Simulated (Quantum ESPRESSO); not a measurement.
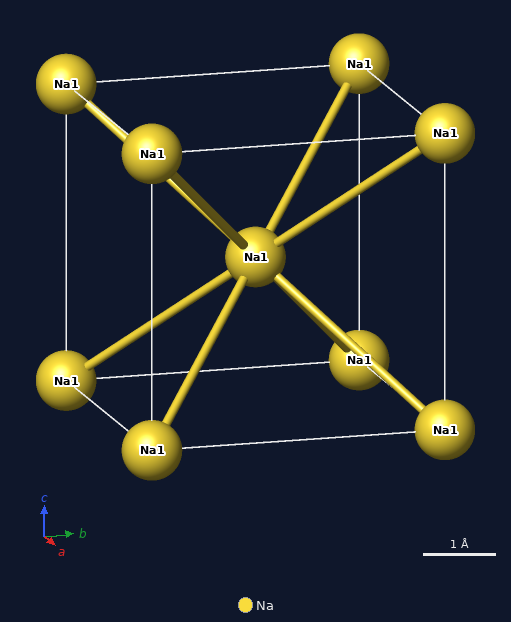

Figure 1. The structure (ball-and-stick view of the cell 2 times as large as that of the calculation, set on its symmetry axes, seen slightly off an axis; atoms are numbered from 1 in the order of the input). Near neighbours in the crystal (not all of them lie inside the picture): Na has 8 Na at 3.71 Å.

Energy-loss calculation, with input and output: Na

- system: Na (Im-3m, 1 atom in the cell)
- method: Kohn-Sham DFT of a periodic cell, PBE, SG15 PBE 1.2, no spin polarisation (Quantum ESPRESSO 7.5)

The structure derives from an entry of the Crystallography Open Database.

The input:
```
&CONTROL
  calculation = 'scf'
  prefix = 'pwscf'
  outdir = './tmp'
  pseudo_dir = './pseudo'
  tprnfor = .true.
  tstress = .true.
  disk_io = 'low'
/
&SYSTEM
  ibrav = 0
  nat = 1
  ntyp = 1
  ecutwfc = 70
  nbnd = 10
  occupations = 'smearing'
  smearing = 'mv'
  degauss = 0.01469973
/
&ELECTRONS
  conv_thr = 2d-10
  electron_maxstep = 120
  mixing_beta = 0.5
/
ATOMIC_SPECIES
Na    22.9898 Na_ONCV_PBE-1.2.upf
CELL_PARAMETERS bohr
  -4.0459036328    4.0459036328    4.0459036328
   4.0459036328   -4.0459036328    4.0459036328
   4.0459036328    4.0459036328   -4.0459036328
ATOMIC_POSITIONS bohr
Na     0.0000000000    0.0000000000    0.0000000000
K_POINTS automatic
7 7 7 0 0 0
```

File scf2.in:
```
&CONTROL
  calculation = 'scf'
  prefix = 'pwscf'
  outdir = './tmp'
  pseudo_dir = './pseudo'
  tprnfor = .true.
  tstress = .true.
  disk_io = 'low'
/
&SYSTEM
  ibrav = 0
  nat = 1
  ntyp = 1
  ecutwfc = 70
  nbnd = 10
  occupations = 'smearing'
  smearing = 'mv'
  degauss = 0.01469973
/
&ELECTRONS
  conv_thr = 1d-11
  electron_maxstep = 120
  mixing_beta = 0.5
  startingpot = 'file'
  startingwfc = 'file'
/
ATOMIC_SPECIES
Na    22.9898 Na_ONCV_PBE-1.2.upf
CELL_PARAMETERS bohr
  -4.0459036328    4.0459036328    4.0459036328
   4.0459036328   -4.0459036328    4.0459036328
   4.0459036328    4.0459036328   -4.0459036328
ATOMIC_POSITIONS bohr
Na     0.0000000000    0.0000000000    0.0000000000
K_POINTS automatic
7 7 7 0 0 0
```

File eels.in:
```
&LR_INPUT
  prefix = 'pwscf'
  outdir = './tmp'
  restart_step = 5000
  restart = .false.
/
&LR_CONTROL
  calculator = 'lanczos'
  approximation = 'RPA_with_CLFE'
  q1 = 0.1180395165
  q2 = 0
  q3 = 0
  itermax = 200
/
```

File spectrum.in:
```
&LR_INPUT
  prefix = 'pwscf'
  outdir = './tmp'
  eels = .true.
  itermax0 = 200
  itermax = 20000
  extrapolation = 'osc'
  epsil = 0.03
  units = 1
  start = 0
  end = 40
  increment = 0.2
/
```

Hardware: 1 thread of AMD EPYC (Zen 3), 64 GiB of memory available, shared host.

Launched with:
```bash
OMP_NUM_THREADS=1 pw.x -in pw.in > pw.out
OMP_NUM_THREADS=1 pw.x -in scf2.in > scf2.out
OMP_NUM_THREADS=1 turbo_eels.x -in eels.in > eels.out
OMP_NUM_THREADS=1 turbo_spectrum.x -in spectrum.in > spectrum.out
```

Output:
```
This program is part of the open-source Quantum ESPRESSO suite
     for quantum simulation of materials; please cite
         "P. Giannozzi et al., J. Phys.:Condens. Matter 21 395502 (2009);
         "P. Giannozzi et al., J. Phys.:Condens. Matter 29 465901 (2017);
         "P. Giannozzi et al., J. Chem. Phys. 152 154105 (2020);
          URL
     in publications or presentations arising from this work. More details at

     Message from routine setup:
     using ibrav=0 with symmetry is DISCOURAGED, use correct ibrav instead

     G-vector sticks info
     --------------------
     sticks:   dense  smooth     PW     G-vecs:    dense   smooth      PW
     Sum        1027    1027    307                21001    21001    3367

     Using Slab Decomposition

     bravais-lattice index     =            0
     lattice parameter (alat)  =       7.0077  a.u.
     unit-cell volume          =     264.9150 (a.u.)^3
     number of atoms/cell      =            1
     number of atomic types    =            1
     number of electrons       =         9.00
     number of Kohn-Sham states=           10
     kinetic-energy cutoff     =      70.0000  Ry
     charge density cutoff     =     280.0000  Ry
     scf convergence threshold =      2.0E-10
     mixing beta               =       0.5000
     number of iterations used =            8  plain     mixing
     Exchange-correlation= PBE
                           (   1   4   3   4   0   0   0)

     celldm(1)=   7.007711  celldm(2)=   0.000000  celldm(3)=   0.000000
     celldm(4)=   0.000000  celldm(5)=   0.000000  celldm(6)=   0.000000

     crystal axes: (cart. coord. in units of alat)
               a(1) = (  -0.577350   0.577350   0.577350 )
               a(2) = (   0.577350  -0.577350   0.577350 )
               a(3) = (   0.577350   0.577350  -0.577350 )

     reciprocal axes: (cart. coord. in units 2 pi/alat)
               b(1) = ( -0.000000  0.866025  0.866025 )
               b(2) = (  0.866025 -0.000000  0.866025 )
               b(3) = (  0.866025  0.866025  0.000000 )

     PseudoPot. # 1 for Na read from file:
     Na_ONCV_PBE-1.2.upf
     Pseudo is Norm-conserving, Zval =  9.0
     Generated using ONCVPSP code by D. R. Hamann
     Using radial grid of  602 points,  4 beta functions with:
                l(1) =   0
                l(2) =   0
                l(3) =   1
                l(4) =   1

     atomic species   valence    mass     pseudopotential
     Na                9.00    22.98980     Na( 1.00)

     48 Sym. Ops., with inversion, found

   Cartesian axes

     site n.     atom                  positions (alat units)
         1        Na     tau(   1) = (   0.0000000   0.0000000   0.0000000  )

     number of k points=    20  Marzari-Vanderbilt smearing, width (Ry)=  0.0147
                       cart. coord. in units 2pi/alat
        k(    1) = (   0.0000000   0.0000000   0.0000000), wk =   0.0058309
        k(    2) = (   0.1237179   0.1237179   0.0000000), wk =   0.0699708
        k(    3) = (   0.2474358   0.2474358   0.0000000), wk =   0.0699708
        k(    4) = (   0.3711537   0.3711537   0.0000000), wk =   0.0699708
        k(    5) = (   0.2474358   0.1237179   0.1237179), wk =   0.1399417
        k(    6) = (   0.3711537   0.2474358   0.1237179), wk =   0.2798834
        k(    7) = (   0.4948717   0.3711537   0.1237179), wk =   0.1399417
        k(    8) = (   0.4948717   0.2474358   0.2474358), wk =   0.1399417
        k(    9) = (   0.2474358   0.2474358   0.2474358), wk =   0.0466472
        k(   10) = (   0.3711537   0.3711537   0.2474358), wk =   0.1399417
        k(   11) = (  -0.0000000  -0.0000000   0.2474358), wk =   0.0349854
        k(   12) = (   0.4948717   0.3711537   0.3711537), wk =   0.0466472
        k(   13) = (  -0.0000000  -0.1237179   0.3711537), wk =   0.1399417
        k(   14) = (  -0.0000000  -0.2474358   0.4948717), wk =   0.1399417
        k(   15) = (   0.1237179  -0.1237179   0.4948717), wk =   0.1399417
        k(   16) = (  -0.7423075  -0.2474358  -0.2474358), wk =   0.1399417
        k(   17) = (  -0.0000000  -0.0000000   0.4948717), wk =   0.0349854
        k(   18) = (  -0.0000000  -0.1237179   0.6185896), wk =   0.1399417
        k(   19) = (  -0.7423075  -0.1237179  -0.1237179), wk =   0.0466472
        k(   20) = (  -0.0000000  -0.0000000   0.7423075), wk =   0.0349854

     Dense  grid:    21001 G-vectors     FFT dimensions: (  40,  40,  40)

     Initial potential from superposition of free atoms

     starting charge       8.8633, renormalised to       9.0000
     Starting wfcs are random

     Self-consistent Calculation

     iteration #  1     ecut=    70.00 Ry     beta= 0.50
     Davidson diagonalization with overlap
     ethr =  1.00E-02,  avg # of iterations =  7.0

     Threshold (ethr) on eigenvalues was too large:
     Diagonalizing with lowered threshold

     Davidson diagonalization with overlap
     ethr =  2.99E-04,  avg # of iterations =  3.0

     total energy              =     -85.19668367 Ry
     estimated scf accuracy    <       0.02202672 Ry

     iteration #  2     ecut=    70.00 Ry     beta= 0.50
     Davidson diagonalization with overlap
     ethr =  2.45E-04,  avg # of iterations =  2.0

     total energy              =     -85.19871168 Ry
     estimated scf accuracy    <       0.00153459 Ry

     iteration #  3     ecut=    70.00 Ry     beta= 0.50
     Davidson diagonalization with overlap
     ethr =  1.71E-05,  avg # of iterations =  3.1

     total energy              =     -85.19885688 Ry
     estimated scf accuracy    <       0.00014093 Ry

     iteration #  4     ecut=    70.00 Ry     beta= 0.50
     Davidson diagonalization with overlap
     ethr =  1.57E-06,  avg # of iterations =  2.4

     total energy              =     -85.19886055 Ry
     estimated scf accuracy    <       0.00000020 Ry

     iteration #  5     ecut=    70.00 Ry     beta= 0.50
     Davidson diagonalization with overlap
     ethr =  2.22E-09,  avg # of iterations =  2.2

     total energy              =     -85.19886065 Ry
     estimated scf accuracy    <       0.00000002 Ry

     iteration #  6     ecut=    70.00 Ry     beta= 0.50
     Davidson diagonalization with overlap
     ethr =  1.71E-10,  avg # of iterations =  1.9

     total energy              =     -85.19886065 Ry
     estimated scf accuracy    <          2.8E-10 Ry

     iteration #  7     ecut=    70.00 Ry     beta= 0.50
     Davidson diagonalization with overlap
     ethr =  3.07E-12,  avg # of iterations =  2.0

     End of self-consistent calculation

          k = 0.0000 0.0000 0.0000 (  2659 PWs)   bands (ev):

   -51.3745 -23.2970 -23.2970 -23.2970  -1.4835  13.0958  13.0958  13.0958
    14.0437  14.0437

          k = 0.1237 0.1237 0.0000 (  2627 PWs)   bands (ev):

   -51.3740 -23.3025 -23.2989 -23.2970  -1.1392  10.0759  11.7018  12.0685
    12.4817  13.1926

          k = 0.2474 0.2474 0.0000 (  2627 PWs)   bands (ev):

   -51.3734 -23.3146 -23.3030 -23.2969  -0.1189   6.6981  10.4149  11.0376
    11.2799  12.3061

          k = 0.3712 0.3712 0.0000 (  2626 PWs)   bands (ev):

   -51.3728 -23.3244 -23.3064 -23.2969   1.5389   3.8574   9.7593  10.5110
    10.6804  11.7205

          k = 0.2474 0.1237 0.1237 (  2617 PWs)   bands (ev):

   -51.3734 -23.3108 -23.3010 -23.2983  -0.4570   8.2833   8.8716  10.9526
    12.7273  13.5073

          k = 0.3712 0.2474 0.1237 (  2628 PWs)   bands (ev):

   -51.3730 -23.3200 -23.3060 -23.2987   0.8833   5.4214   7.7041  10.0677
    12.1613  14.1054

          k = 0.4949 0.3712 0.1237 (  2628 PWs)   bands (ev):

   -51.3727 -23.3239 -23.3085 -23.2988   2.6467   3.0821   7.3767   9.7646
    11.8785  14.1267

          k = 0.4949 0.2474 0.2474 (  2606 PWs)   bands (ev):

   -51.3725 -23.3201 -23.3124 -23.3004   2.5039   4.5122   5.2008   9.4477
    13.3819  14.0923

          k = 0.2474 0.2474 0.2474 (  2634 PWs)   bands (ev):

   -51.3732 -23.3182 -23.3016 -23.3016   0.5512   7.0183   7.0183   8.2789
    15.5368  15.5368

          k = 0.3712 0.3712 0.2474 (  2625 PWs)   bands (ev):

   -51.3728 -23.3202 -23.3080 -23.3020   2.1859   4.4591   6.3873   7.3880
    15.3387  15.7092

          k =-0.0000-0.0000 0.2474 (  2619 PWs)   bands (ev):

   -51.3736 -23.3036 -23.3008 -23.3008  -0.7971  10.0957  10.0957  10.2843
    11.8475  13.7581

          k = 0.4949 0.3712 0.3712 (  2619 PWs)   bands (ev):

   -51.3726 -23.3140 -23.3140 -23.3048   3.8874   3.8874   4.6717   6.7375
    17.0912  17.0913

          k =-0.0000-0.1237 0.3712 (  2609 PWs)   bands (ev):

   -51.3730 -23.3140 -23.3050 -23.3013   0.2173   6.9811   8.8955   9.7075
    11.8016  13.1579

          k =-0.0000-0.2474 0.4949 (  2620 PWs)   bands (ev):

   -51.3726 -23.3230 -23.3085 -23.3010   1.8648   4.1750   8.2930   9.1373
    12.6019  13.0254

          k = 0.1237-0.1237 0.4949 (  2619 PWs)   bands (ev):

   -51.3725 -23.3193 -23.3104 -23.3032   1.5419   5.7674   6.4553  10.2029
    11.1774  12.7870

          k =-0.7423-0.2474-0.2474 (  2609 PWs)   bands (ev):

   -51.3722 -23.3214 -23.3138 -23.3033   3.2673   3.7203   5.8797  10.2472
    12.1167  12.3796

          k =-0.0000-0.0000 0.4949 (  2627 PWs)   bands (ev):

   -51.3726 -23.3139 -23.3096 -23.3096   1.2144   7.6171   7.7076   7.7076
     9.3984  14.6935

          k =-0.0000-0.1237 0.6186 (  2620 PWs)   bands (ev):

   -51.3721 -23.3200 -23.3132 -23.3100   2.8315   5.0966   7.1137   7.7217
     9.8276  12.2398

          k =-0.7423-0.1237-0.1237 (  2604 PWs)   bands (ev):

   -51.3717 -23.3183 -23.3183 -23.3110   4.5140   4.5140   5.4092   8.9387
     8.9387  10.7092

          k =-0.0000-0.0000 0.7423 (  2622 PWs)   bands (ev):

   -51.3717 -23.3178 -23.3170 -23.3170   4.3961   6.2822   6.5241   6.5241
     7.6514   9.8136

     the Fermi energy is     1.6582 ev

!    total energy              =     -85.19886065 Ry
     estimated scf accuracy    <          7.7E-11 Ry
     smearing contrib. (-TS)   =      -0.00018351 Ry
     internal energy E=F+TS    =     -85.19867714 Ry

     The total energy is F=E-TS. E is the sum of the following terms:
     one-electron contribution =     -70.95636963 Ry
     hartree contribution      =      34.70962934 Ry
     xc contribution           =     -12.52275610 Ry
     ewald contribution        =     -36.42918074 Ry

     convergence has been achieved in   7 iterations

     Forces acting on atoms (cartesian axes, Ry/au):

     atom    1 type  1   force =     0.00000000    0.00000000    0.00000000

     Total force =     0.000000     Total SCF correction =     0.000000

     Computing stress (Cartesian axis) and pressure

          total   stress  (Ry/bohr**3)                   (kbar)     P=       -5.93
  -0.00004032  -0.00000000  -0.00000000           -5.93       -0.00       -0.00
  -0.00000000  -0.00004032  -0.00000000           -0.00       -5.93       -0.00
  -0.00000000  -0.00000000  -0.00004032           -0.00       -0.00       -5.93

=------------------------------------------------------------------------------=
   JOB DONE.
=------------------------------------------------------------------------------=
```

File spectrum.out:
```
This program is part of the open-source Quantum ESPRESSO suite
     for quantum simulation of materials; please cite
         "P. Giannozzi et al., J. Phys.:Condens. Matter 21 395502 (2009);
         "P. Giannozzi et al., J. Phys.:Condens. Matter 29 465901 (2017);
         "P. Giannozzi et al., J. Chem. Phys. 152 154105 (2020);
          URL
     in publications or presentations arising from this work. More details at

     Reading    200 Lanczos steps
        200 steps will be considered

     Lanczos coefficients:
     Average =    36.79252323
     Average oscillation amplitude =     0.53124192

     Data ready, starting to calculate observables...

     Broadening =      0.03000000 Ry

     Output file name for the susceptibility: pwscf.plot_chi.dat

     Functions are reported in \hbar.\omega  Energy unit is (eV)

     Output file name for the inverse and direct dielectric function: pwscf.plot_eps.dat

     The f-sum rule is given by Eq.(6) in Comput. Phys. Commun. 196, 460 (2015).
     Integration in the range from   0.00 to  40.00 eV.
     The number of valence (and semicore) electrons in the unit cell:   1.17
     The exact number of electrons:   9.00
     The violation of the f-sum rule:  87.02 %

=------------------------------------------------------------------------------=
   JOB DONE.
=------------------------------------------------------------------------------=
```

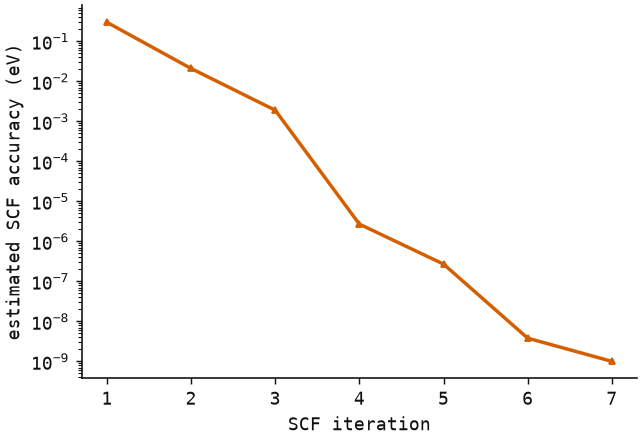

Figure 2. Convergence of the self-consistent field: estimated SCF accuracy against the iteration. The field takes 7 iterations in all.

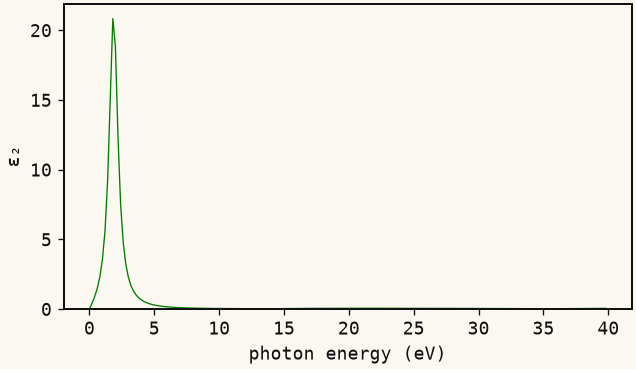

Figure 3. Imaginary part of the dielectric function (first component that the program prints). The highest peak, 20.8, lies at 1.80 eV.

Results in brief:

```csv
quantity,value
outcome,converged
space group (tolerance 0.01 Å),Im-3m (229)
electrons treated,9
free energy,−1159.1896 eV
Fermi energy,1.658 eV
gap on the k-point mesh,none (metallic)
pressure,−0.59 GPa
largest force (length of the vector),under 0.001 eV/Å
wall time,1.9 min
peak memory,0.35 GiB
```

Remarks:

Points of doubt noted for this run: coarse mesh.
